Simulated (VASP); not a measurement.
## SnO₂: geometry relaxation (part 1 of 4)

SnO₂ (Imma, 12 atoms in the cell), computed with Kohn-Sham DFT of a periodic cell, LDA, VASP PAW LDA potentials, recommended, no spin polarisation (VASP 6.6.1).

The structure derives from a Materials Project entry. It belongs to a series of runs on one base structure; here: pressure_gpa = 0.

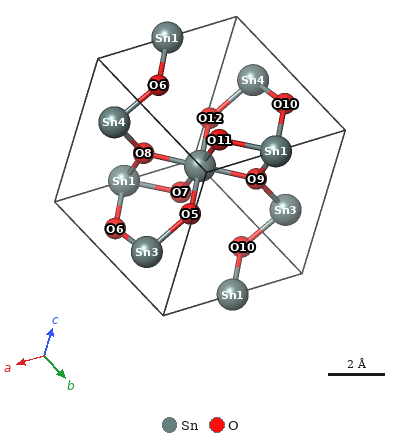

**Figure 1.** The structure as given in the input (ball-and-stick view of the cell of the calculation, seen at an oblique angle; atoms are numbered from 1 in the order of the input). Near neighbours in the crystal (not all of them lie inside the picture): Sn has 6 O at 2.09 to 2.10 Å; O has 3 Sn at 2.09 to 2.10 Å.

**Results in brief**

```tsv
quantity	value
outcome	converged
space group (tolerance 0.01 Å)	Imma (74) → P4₂/mnm (136)
electrons treated	104
free energy	−84.6067 eV
Fermi energy	6.473 eV
gap on the k-point mesh	1.15 eV
pressure	−0.03 GPa
final volume	142.81 Å³
largest force (length of the vector) at the end	0.009 eV/Å
final cell	a = 5.706 Å, b = 5.706 Å, c = 5.706 Å, α = 111.86°, β = 108.29°, γ = 108.29°
hardware	1 thread of Intel Xeon (Sapphire Rapids), 256 GiB of memory available, shared host
wall time	51 min
peak memory	0.41 GiB
```

**Remarks**

The volume changed by more than 5 % on the plane waves of the start, so the result carries a basis error; a second relaxation from the end is advised.

**INCAR**
```
SYSTEM = SnO2
  PREC = Accurate
  ENCUT = 600
  EDIFF = 1E-7
  ISMEAR = -1
  SIGMA = 0.05
  LREAL = .FALSE.
  LASPH = .TRUE.
  NELM = 80
  ALGO = Normal
  ISIF = 3
  LWAVE = .FALSE.
  LCHARG = .FALSE.
  IBRION = 2
  NSW = 40
  EDIFFG = -0.01
  PSTRESS = 0
```

**KPOINTS**
```
regular mesh
0
G
  5 5 5
  0 0 0
```

**POSCAR**
```
SnO2
1.0
   -3.2488970000      3.4144700000      3.4140210000
    3.2488970000     -3.4144700000      3.4140210000
    3.2488970000      3.4144700000     -3.4140210000
Sn O
4 8
Direct
    0.5000000000      0.0000000000      0.0000000000
    0.5000000000      0.5000000000      0.5000000000
    0.0035990000      0.7535990000      0.2500000000
    0.9964010000      0.2464010000      0.7500000000
    0.8064960000      0.8037740000      0.4972780000
    0.8064960000      0.3092180000      0.0027220000
    0.3024350000      0.2459400000      0.0564950000
    0.6894450000      0.2459400000      0.4435050000
    0.3105550000      0.7540600000      0.5564950000
    0.1935040000      0.6907820000      0.9972780000
    0.6975650000      0.7540600000      0.9435050000
    0.1935040000      0.1962260000      0.5027220000
```

Run as:
```bash
cat potpaw_LDA.64/Sn_d/POTCAR potpaw_LDA.64/O/POTCAR > POTCAR
mpirun -np 1 vasp_std > vasp.out
```

**OSZICAR**
```
N       E                     dE             d eps       ncg     rms          rms(c)
DAV:   1     0.169865743312E+04    0.16987E+04   -0.53388E+04  3828   0.286E+03
DAV:   2     0.290603148657E+03   -0.14081E+04   -0.13494E+04  3460   0.856E+02
DAV:   3    -0.641072928691E+02   -0.35471E+03   -0.34633E+03  3660   0.302E+02
DAV:   4    -0.953052620187E+02   -0.31198E+02   -0.30839E+02  4144   0.978E+01
DAV:   5    -0.962669361520E+02   -0.96167E+00   -0.95784E+00  3936   0.179E+01    0.213E+01
DAV:   6    -0.843832429649E+02    0.11884E+02   -0.45812E+01  5320   0.725E+01    0.794E+00
DAV:   7    -0.844851073458E+02   -0.10186E+00   -0.46701E+00  3668   0.912E+00    0.457E+00
DAV:   8    -0.843455933718E+02    0.13951E+00   -0.91182E-01  4722   0.582E+00    0.137E+00
DAV:   9    -0.842955422499E+02    0.50051E-01   -0.26514E-01  5072   0.453E+00    0.229E-01
DAV:  10    -0.842959603080E+02   -0.41806E-03   -0.17638E-02  4758   0.932E-01    0.103E-01
DAV:  11    -0.842959701800E+02   -0.98720E-05   -0.12400E-03  5096   0.310E-01    0.402E-02
DAV:  12    -0.842959738000E+02   -0.36200E-05   -0.96566E-05  4302   0.677E-02    0.312E-02
DAV:  13    -0.842959646476E+02    0.91523E-05   -0.39097E-05  5432   0.412E-02    0.441E-03
DAV:  14    -0.842959648570E+02   -0.20937E-06   -0.46415E-06  4284   0.102E-02    0.178E-03
DAV:  15    -0.842959648688E+02   -0.11794E-07   -0.12205E-07  2624   0.213E-03
   1 F= -.84295965E+02 E0= -.84295924E+02  d E =-.842960E+02
       N       E                     dE             d eps       ncg     rms          rms(c)
DAV:   1    -0.966460439199E+02   -0.12350E+02   -0.28540E+02  4504   0.173E+02    0.248E+01
DAV:   2    -0.861206520633E+02    0.10525E+02   -0.30719E+01  4624   0.530E+01    0.855E+00
DAV:   3    -0.842720314481E+02    0.18486E+01   -0.43145E+00  4890   0.393E+01    0.252E+00
DAV:   4    -0.840588341741E+02    0.21320E+00   -0.85441E-01  5088   0.157E+01    0.697E-01
DAV:   5    -0.840721159643E+02   -0.13282E-01   -0.29884E-01  4158   0.323E+00    0.339E-01
DAV:   6    -0.840665614965E+02    0.55545E-02   -0.15017E-02  4470   0.681E-01    0.159E-01
DAV:   7    -0.840666038539E+02   -0.42357E-04   -0.16982E-03  4402   0.447E-01    0.127E-01
DAV:   8    -0.840664085829E+02    0.19527E-03   -0.85880E-04  4730   0.462E-01    0.177E-02
DAV:   9    -0.840664182426E+02   -0.96597E-05   -0.10123E-04  4754   0.691E-02    0.177E-02
DAV:  10    -0.840664175983E+02    0.64429E-06   -0.36580E-06  5524   0.156E-02    0.969E-03
DAV:  11    -0.840664174032E+02    0.19511E-06   -0.18125E-06  4254   0.786E-03    0.151E-03
DAV:  12    -0.840664174075E+02   -0.42801E-08   -0.15700E-07  2510   0.379E-03
   2 F= -.84066417E+02 E0= -.84066417E+02  d E =0.229547E+00
       N       E                     dE             d eps       ncg     rms          rms(c)
DAV:   1    -0.883162468964E+02   -0.42498E+01   -0.99566E+01  4516   0.131E+02    0.130E+01
DAV:   2    -0.852925109141E+02    0.30237E+01   -0.89124E+00  4560   0.251E+01    0.467E+00
DAV:   3    -0.846679864737E+02    0.62452E+00   -0.12828E+00  4784   0.172E+01    0.127E+00
DAV:   4    -0.845955868500E+02    0.72400E-01   -0.23243E-01  5100   0.768E+00    0.312E-01
DAV:   5    -0.845967362338E+02   -0.11494E-02   -0.76877E-02  4264   0.163E+00    0.134E-01
DAV:   6    -0.845943959553E+02    0.23403E-02   -0.29490E-03  4606   0.443E-01    0.844E-02
DAV:   7    -0.845944785197E+02   -0.82564E-04   -0.67519E-04  4434   0.223E-01    0.466E-02
DAV:   8    -0.845943965602E+02    0.81959E-04   -0.22934E-04  4482   0.230E-01    0.816E-03
DAV:   9    -0.845943985253E+02   -0.19651E-05   -0.30918E-05  4470   0.323E-02    0.554E-03
DAV:  10    -0.845943984674E+02    0.57931E-07   -0.86303E-07  4328   0.718E-03
   3 F= -.84594398E+02 E0= -.84594398E+02  d E =-.298434E+00
       N       E                     dE             d eps       ncg     rms          rms(c)
DAV:   1    -0.845954392220E+02   -0.10407E-02   -0.23859E-02  4496   0.181E+00    0.210E-01
DAV:   2    -0.845946545712E+02    0.78465E-03   -0.22988E-03  4636   0.405E-01    0.727E-02
DAV:   3    -0.845945063114E+02    0.14826E-03   -0.28874E-04  4858   0.291E-01    0.219E-02
DAV:   4    -0.845944865078E+02    0.19804E-04   -0.52293E-05  4710   0.127E-01    0.454E-03
DAV:   5    -0.845944867044E+02   -0.19659E-06   -0.17636E-05  4280   0.269E-02    0.220E-03
DAV:   6    -0.845944862592E+02    0.44524E-06   -0.79186E-07  4198   0.642E-03    0.131E-03
DAV:   7    -0.845944862622E+02   -0.29759E-08   -0.89692E-08  2150   0.207E-03
   4 F= -.84594486E+02 E0= -.84594486E+02  d E =-.298521E+00
       N       E                     dE             d eps       ncg     rms          rms(c)
DAV:   1    -0.846209284462E+02   -0.26442E-01   -0.31927E+00  3412   0.989E+00    0.103E+00
DAV:   2    -0.846126070879E+02    0.83214E-02   -0.16393E-01  4034   0.276E+00    0.522E-01
DAV:   3    -0.846037864015E+02    0.88207E-02   -0.14786E-02  4688   0.125E+00    0.167E-01
DAV:   4    -0.846034588826E+02    0.32752E-03   -0.56387E-03  4428   0.492E-01    0.503E-02
DAV:   5    -0.846034686583E+02   -0.97757E-05   -0.56597E-04  3778   0.182E-01    0.264E-02
DAV:   6    -0.846034617488E+02    0.69095E-05   -0.31084E-05  5016   0.402E-02    0.894E-03
DAV:   7    -0.846034619188E+02   -0.16998E-06   -0.82234E-06  4406   0.230E-02    0.292E-03
DAV:   8    -0.846034618315E+02    0.87291E-07   -0.81115E-07  4712   0.103E-02
   5 F= -.84603462E+02 E0= -.84603462E+02  d E =-.897557E-02
       N       E                     dE             d eps       ncg     rms          rms(c)
DAV:   1    -0.846036797506E+02   -0.21783E-03   -0.28811E-02  3452   0.948E-01    0.975E-02
DAV:   2    -0.846036071854E+02    0.72565E-04   -0.14861E-03  4074   0.267E-01    0.497E-02
DAV:   3    -0.846035269996E+02    0.80186E-04   -0.13615E-04  4592   0.118E-01    0.156E-02
DAV:   4    -0.846035244332E+02    0.25663E-05   -0.51785E-05  4336   0.468E-02    0.494E-03
DAV:   5    -0.846035244588E+02   -0.25597E-07   -0.47602E-06  3824   0.166E-02    0.255E-03
DAV:   6    -0.846035243889E+02    0.69922E-07   -0.25311E-07  3040   0.379E-03
   6 F= -.84603524E+02 E0= -.84603524E+02  d E =-.903813E-02
       N       E                     dE             d eps       ncg     rms          rms(c)
DAV:   1    -0.846044896602E+02   -0.96520E-03   -0.14906E-01  3826   0.208E+00    0.174E-01
DAV:   2    -0.846043311479E+02    0.15851E-03   -0.40205E-03  4316   0.444E-01    0.925E-02
DAV:   3    -0.846041423482E+02    0.18880E-03   -0.36312E-04  4764   0.163E-01    0.263E-02
DAV:   4    -0.846041352062E+02    0.71420E-05   -0.97089E-05  4232   0.657E-02    0.914E-03
DAV:   5    -0.846041352101E+02   -0.39508E-08   -0.96604E-06  3872   0.227E-02    0.451E-03
DAV:   6    -0.846041351497E+02    0.60447E-07   -0.61992E-07  3800   0.516E-03
   7 F= -.84604135E+02 E0= -.84604135E+02  d E =-.610761E-03
       N       E                     dE             d eps       ncg     rms          rms(c)
DAV:   1    -0.846047778945E+02   -0.64268E-03   -0.16666E-01  3832   0.220E+00    0.184E-01
DAV:   2    -0.846046033512E+02    0.17454E-03   -0.45069E-03  4322   0.470E-01    0.978E-02
DAV:   3    -0.846043924727E+02    0.21088E-03   -0.40756E-04  4786   0.172E-01    0.278E-02
DAV:   4    -0.846043844014E+02    0.80713E-05   -0.10703E-04  4212   0.689E-02    0.965E-03
DAV:   5    -0.846043844041E+02   -0.26666E-08   -0.10817E-05  3872   0.238E-02    0.473E-03
DAV:   6    -0.846043843387E+02    0.65405E-07   -0.69958E-07  3904   0.540E-03
   8 F= -.84604384E+02 E0= -.84604384E+02  d E =-.859950E-03
       N       E                     dE             d eps       ncg     rms          rms(c)
DAV:   1    -0.846052231108E+02   -0.83871E-03   -0.15366E-01  4100   0.248E+00    0.191E-01
DAV:   2    -0.846049168758E+02    0.30623E-03   -0.47768E-03  4516   0.464E-01    0.764E-02
DAV:   3    -0.846047812384E+02    0.13564E-03   -0.46045E-04  4658   0.223E-01    0.223E-02
DAV:   4    -0.846047715888E+02    0.96496E-05   -0.10008E-04  5032   0.847E-02    0.117E-02
DAV:   5    -0.846047696096E+02    0.19792E-05   -0.19996E-05  4522   0.316E-02    0.413E-03
DAV:   6    -0.846047694760E+02    0.13363E-06   -0.29876E-06  3930   0.113E-02    0.182E-03
DAV:   7    -0.846047694420E+02    0.33970E-07   -0.40218E-08  2160   0.323E-03
   9 F= -.84604769E+02 E0= -.84604769E+02  d E =-.385103E-03
       N       E                     dE             d eps       ncg     rms          rms(c)
DAV:   1    -0.846053213275E+02   -0.55185E-03   -0.15303E-01  4088   0.247E+00    0.191E-01
DAV:   2    -0.846050139957E+02    0.30733E-03   -0.47598E-03  4508   0.464E-01    0.764E-02
DAV:   3    -0.846048785303E+02    0.13547E-03   -0.46169E-04  4658   0.223E-01    0.222E-02
DAV:   4    -0.846048690093E+02    0.95210E-05   -0.10047E-04  4994   0.846E-02    0.117E-02
DAV:   5    -0.846048670194E+02    0.19899E-05   -0.19876E-05  4504   0.316E-02    0.412E-03
DAV:   6    -0.846048668902E+02    0.12918E-06   -0.30146E-06  3932   0.114E-02    0.182E-03
DAV:   7    -0.846048668548E+02    0.35487E-07   -0.40722E-08  2134   0.327E-03
  10 F= -.84604867E+02 E0= -.84604867E+02  d E =-.482516E-03
       N       E                     dE             d eps       ncg     rms          rms(c)
DAV:   1    -0.846049496795E+02   -0.82789E-04   -0.71226E-02  3378   0.121E+00    0.436E-02
DAV:   2    -0.846051162801E+02   -0.16660E-03   -0.17865E-03  4142   0.225E-01    0.196E-02
DAV:   3    -0.846051127570E+02    0.35231E-05   -0.35947E-05  4658   0.361E-02    0.133E-02
DAV:   4    -0.846051091411E+02    0.36159E-05   -0.81926E-06  4658   0.199E-02    0.272E-03
DAV:   5    -0.846051094167E+02   -0.27563E-06   -0.30285E-06  3614   0.919E-03    0.194E-03
DAV:   6    -0.846051093954E+02    0.21346E-07   -0.87350E-08  2260   0.197E-03
  11 F= -.84605109E+02 E0= -.84605109E+02  d E =-.242541E-03
       N       E                     dE             d eps       ncg     rms          rms(c)
DAV:   1    -0.846042735342E+02    0.83588E-03   -0.64095E-01  3354   0.364E+00    0.132E-01
DAV:   2    -0.846057820932E+02   -0.15086E-02   -0.16170E-02  4142   0.682E-01    0.591E-02
DAV:   3    -0.846057505436E+02    0.31550E-04   -0.33027E-04  4792   0.114E-01    0.402E-02
DAV:   4    -0.846057178172E+02    0.32726E-04   -0.74379E-05  4644   0.626E-02    0.832E-03
DAV:   5    -0.846057202565E+02   -0.24393E-05   -0.27413E-05  3946   0.292E-02    0.587E-03
DAV:   6    -0.846057200697E+02    0.18679E-06   -0.91490E-07  4224   0.631E-03    0.263E-03
DAV:   7    -0.846057200169E+02    0.52829E-07   -0.18582E-07  2506   0.381E-03
  12 F= -.84605720E+02 E0= -.84605720E+02  d E =-.853162E-03
       N       E                     dE             d eps       ncg     rms          rms(c)
DAV:   1    -0.846005761724E+02    0.51439E-02   -0.25631E+00  3354   0.728E+00    0.265E-01
DAV:   2    -0.846066626232E+02   -0.60865E-02   -0.65205E-02  4150   0.138E+00    0.119E-01
DAV:   3    -0.846065361434E+02    0.12648E-03   -0.13471E-03  4830   0.243E-01    0.812E-02
DAV:   4    -0.846064040724E+02    0.13207E-03   -0.30265E-04  4684   0.130E-01    0.172E-02
DAV:   5    -0.846064135328E+02   -0.94604E-05   -0.10990E-04  3978   0.615E-02    0.118E-02
DAV:   6    -0.846064127986E+02    0.73425E-06   -0.39325E-06  4520   0.145E-02    0.511E-03
DAV:   7    -0.846064126360E+02    0.16260E-06   -0.10556E-06  4164   0.958E-03    0.157E-03
DAV:   8    -0.846064126377E+02   -0.17608E-08   -0.11710E-07  2150   0.225E-03
  13 F= -.84606413E+02 E0= -.84606413E+02  d E =-.154578E-02
       N       E                     dE             d eps       ncg     rms          rms(c)
DAV:   1    -0.846051241022E+02    0.12885E-02   -0.60785E-01  3354   0.354E+00    0.128E-01
DAV:   2    -0.846065528709E+02   -0.14288E-02   -0.15314E-02  4134   0.663E-01    0.576E-02
DAV:   3    -0.846065230956E+02    0.29775E-04   -0.31402E-04  4744   0.111E-01    0.392E-02
DAV:   4    -0.846064921107E+02    0.30985E-04   -0.70561E-05  4636   0.606E-02    0.815E-03
DAV:   5    -0.846064944241E+02   -0.23134E-05   -0.25907E-05  3954   0.281E-02    0.571E-03
DAV:   6    -0.846064942400E+02    0.18410E-06   -0.83328E-07  4218   0.606E-03    0.246E-03
DAV:   7    -0.846064941938E+02    0.46164E-07   -0.17088E-07  2472   0.367E-03
  14 F= -.84606494E+02 E0= -.84606494E+02  d E =-.162734E-02
       N       E                     dE             d eps       ncg     rms          rms(c)
DAV:   1    -0.846087458522E+02   -0.22516E-02   -0.87957E-02  4440   0.299E+00    0.331E-01
DAV:   2    -0.846070258873E+02    0.17200E-02   -0.76038E-03  4742   0.681E-01    0.118E-01
DAV:   3    -0.846066620602E+02    0.36383E-03   -0.97262E-04  4748   0.454E-01    0.341E-02
DAV:   4    -0.846066241004E+02    0.37960E-04   -0.19660E-04  5160   0.186E-01    0.149E-02
DAV:   5    -0.846066257402E+02   -0.16398E-05   -0.56088E-05  3814   0.481E-02    0.933E-03
DAV:   6    -0.846066239571E+02    0.17832E-05   -0.31823E-06  4814   0.130E-02    0.323E-03
DAV:   7    -0.846066239830E+02   -0.25901E-07   -0.81060E-07  4258   0.103E-02
  15 F= -.84606624E+02 E0= -.84606624E+02  d E =-.129789E-03
       N       E                     dE             d eps       ncg     rms          rms(c)
DAV:   1    -0.846068564549E+02   -0.23250E-03   -0.81748E-03  4434   0.911E-01    0.102E-01
DAV:   2    -0.846066943236E+02    0.16213E-03   -0.71241E-04  4778   0.207E-01    0.361E-02
DAV:   3    -0.846066600686E+02    0.34255E-04   -0.89365E-05  4720   0.139E-01    0.106E-02
DAV:   4    -0.846066563442E+02    0.37244E-05   -0.18266E-05  5172   0.575E-02    0.454E-03
DAV:   5    -0.846066565089E+02   -0.16469E-06   -0.52950E-06  3808   0.148E-02    0.286E-03
DAV:   6    -0.846066563310E+02    0.17794E-06   -0.23493E-07  2854   0.392E-03    0.884E-04
DAV:   7    -0.846066563346E+02   -0.36034E-08   -0.10840E-07  2096   0.390E-03
  16 F= -.84606656E+02 E0= -.84606656E+02  d E =-.162141E-03
       N       E                     dE             d eps       ncg     rms          rms(c)
DAV:   1    -0.846067485552E+02   -0.92224E-04   -0.17485E-02  3522   0.655E-01    0.547E-02
DAV:   2    -0.846067480119E+02    0.54326E-06   -0.54130E-04  4696   0.165E-01    0.308E-02
DAV:   3    -0.846067255969E+02    0.22415E-04   -0.35804E-05  5020   0.459E-02    0.926E-03
DAV:   4    -0.846067249311E+02    0.66583E-06   -0.10451E-05  4246   0.203E-02    0.293E-03
DAV:   5    -0.846067249395E+02   -0.84256E-08   -0.82781E-07  3662   0.723E-03
  17 F= -.84606725E+02 E0= -.84606725E+02  d E =-.686049E-04
```

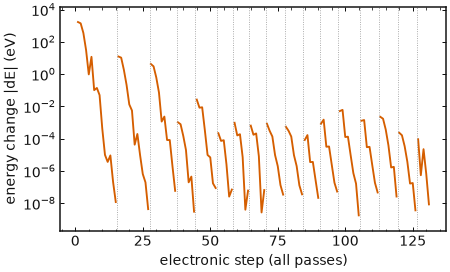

**Figure 2.** Convergence of the self-consistent field: energy change |dE| against the electronic step. Each stretch between dotted lines is the SCF of one geometry step of a relaxation. The 17 ionic steps take 5 to 15 electronic steps each. The density is held fixed in the first few steps, and dE rises again when its update begins.

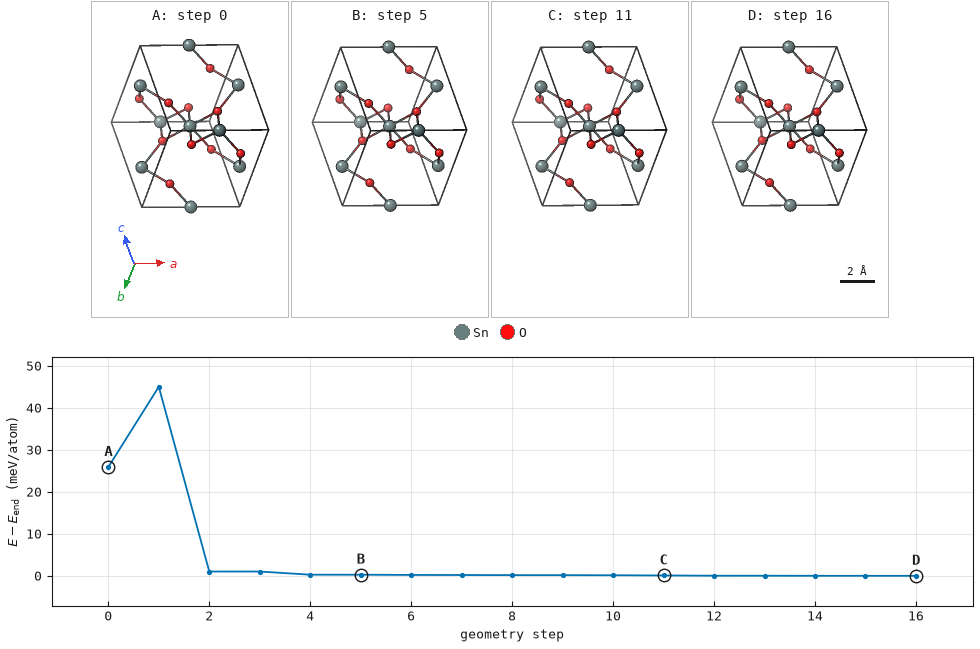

**Figure 3.** Frames of the relaxation (ball-and-stick view of the cell of the calculation, seen at an oblique angle) above the curves, on which the letters mark them (steps are counted from 0).
